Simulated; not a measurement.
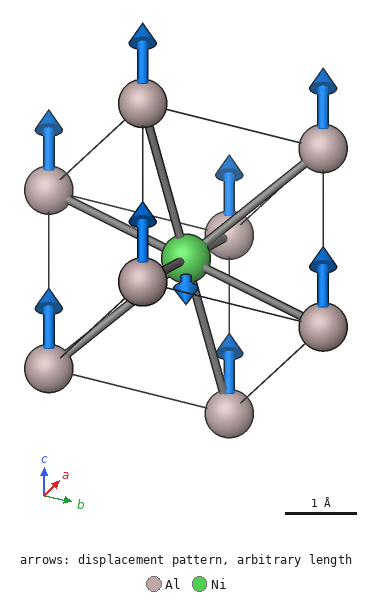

The lowest optical mode of a crystal of AlNi, space group Pm-3m (No. 221), at the zone centre. Displacements are drawn as blue arrows; their common scale and sign are arbitrary. The picture is a ball-and-stick view of the cell of the calculation, seen from a free direction.

All numbers below come from DFT PBE, scalar-relativistic, plane waves, PAW.

Input file:
```yaml
crystal:
  lattice:
    - [2.0464944542, -2.0464944542, 0.0]
    - [2.0464944542, 2.0464944542, 0.0]
    - [0.0, 0.0, 2.8942325643]
  atoms:
    - { symbol: Al, position: [0.0, 0.0, 0.0] }
    - { symbol: Ni, position: [0.5, 0.5, 0.5] }
basis:
  ecutwfc: 420
kpoints:
  mp_grid: { grid: [16, 16, 16] }
hamiltonian:
  xc: pbe
scf:
  occupations: { method: fermi_dirac, width: 0.15 }
output:
  eigenvalues: true
phonons:
  method: dfpt
  eigenvectors: true
  qmesh: [4, 4, 4]
  temperatures: { t_max: 1000, t_step: 100 }
  qpath:
    path:
      - [[0.0, 0.0, 0.0], [0.0, 0.49999699, 0.0], [0.49999699, 0.49999699, 0.0], [0.0, 0.0, 0.0], [0.49999699, 0.49999699, 0.50000603], [0.0, 0.49999699, 0.0]]
      - [[0.49999699, 0.49999699, 0.50000603], [0.49999699, 0.49999699, 0.0]]
    npoints: 8
```

Launched with:
```bash
dft run input.yaml --threads 2 --pin off --max-ram 7168MiB --backend cpu --events-out ev --progress --plain --runs-dir out
```

The frequencies depend somewhat on the k-mesh and the smearing.

Question: Is the structure stable against all modes at this point?

Answer: Yes: this softest mode has a real frequency, and so have all others here. That speaks for this wave vector alone: the rest of the zone isn't judged here. This is the T₁u mode (triply degenerate; one member of the set is drawn) at 8.65 THz, the only optical level, infrared-active by symmetry. The Al sublattice moves against the Ni sublattice, along c; the kinetic energy is shared as Al 69 %, Ni 31 %. In this calculation the crystal has no gap, so free carriers would screen its infrared response.

Timing: the PBE phonon run behind this took 22 min of wall time on 2 threads of Arm Neoverse V2, with a peak memory of 3.7 GiB. The host was shared with other jobs. The program was a development build.
